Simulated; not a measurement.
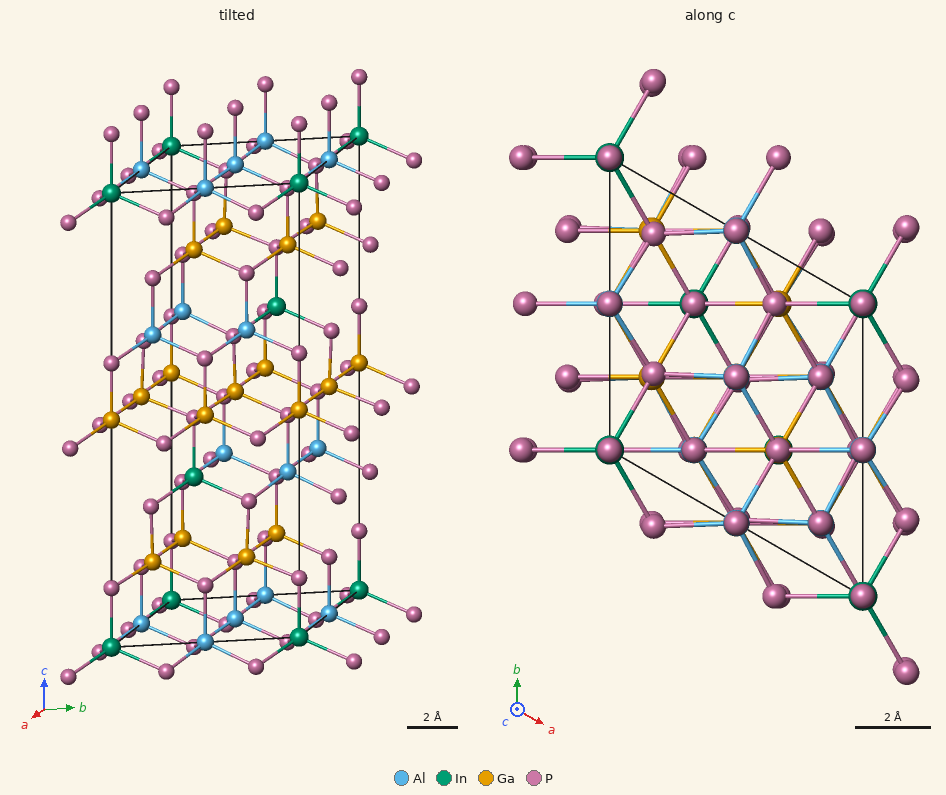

Structure drawing (ball-and-stick), viewed slightly off an axis and along the c axis. The edges of the conventional unit cell are marked. A few atoms beyond the faces are included.

The box has a = 7.804 Å, b = 7.804 Å, c = 19.133 Å, α = 90.00°, β = 90.00°, γ = 120.00°.

Connected in the drawing: Al–P up to 2.96 Å, Ga–P up to 2.98 Å, In–P up to 3.14 Å (cut-off distances).

The composition is Al₃InGa₄P₈.

Question: What are the crystal system and the lattice centring?

Answer: Rhombohedral (trigonal R) lattice; the crystal system is trigonal.

Question: To which atoms is each Ga bonded?

Answer: Each Ga has four P in a tetrahedral arrangement at about 2.4 Å.

Question: Which atoms are bonded to In?

Answer: Four P in a tetrahedral arrangement at about 2.5 Å.

Question: Does the bonding give isolated units, chains, sheets or a framework?

Answer: The bonds build a three-dimensional framework.

The structure was taken from a structure listed in the Materials Project, with elements exchanged, so it need not be a known form of the compound. The structure drawn was relaxed with the program, DFT r2SCAN, scalar-relativistic, plane waves, PAW.

Time and hardware: the r2SCAN cell relaxation behind this (16 atoms in its input) needed 6.6 min (wall time) on 2 threads of virtual AMD Turin (Zen 5), with a peak memory of 2.1 GiB. The command was `dft run input.yaml --threads 2 --pin off --max-ram 5120MiB --backend cpu --events-out ev --progress --plain --runs-dir out`. The host was shared, and the program was a development build.
